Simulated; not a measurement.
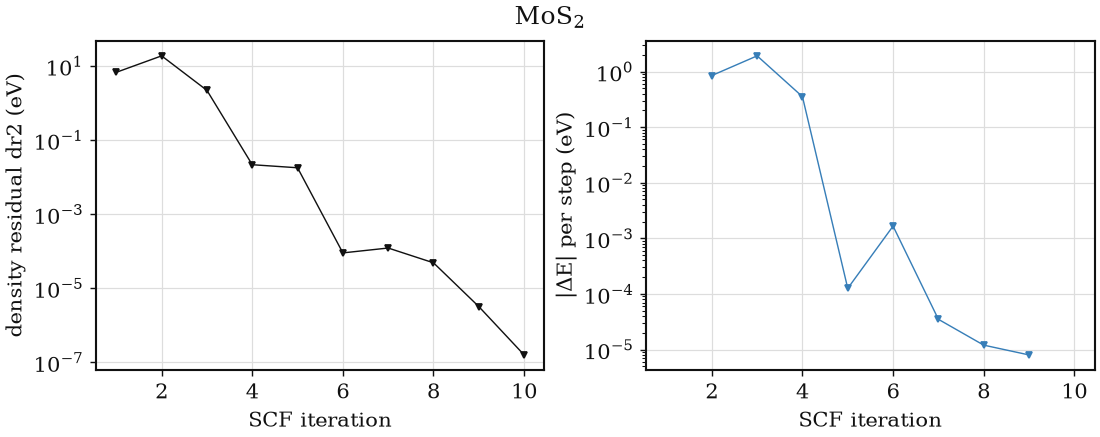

Convergence history. SCF iterations of a calculation: density residual dr2, step-to-step change of the Harris–Foulkes energy. MoS2 (P1, 3 atoms in the cell; equal xy, yz and zx shear strains of +3 %); the program, DFT, PBEsol, all-electron PAW with datasets made for the crystal, scalar-relativistic; cutoff 300 eV, 13×13×13 k-mesh, Fermi–Dirac smearing of 0.05 eV. Energy differences below 3 × 10⁻⁶ eV aren't drawn.

It was still iterating, at step 10, when the time limit ended it. The residual is still falling at the last step (down to 1.6 × 10⁻⁷). The residual starts near 7 and ends near 2 × 10⁻⁷ eV.

Time and hardware: the run behind this was stopped at its time limit after 4.8 min of wall time on one thread of Intel Xeon Platinum 8488C (Sapphire Rapids). Shared host; development build.
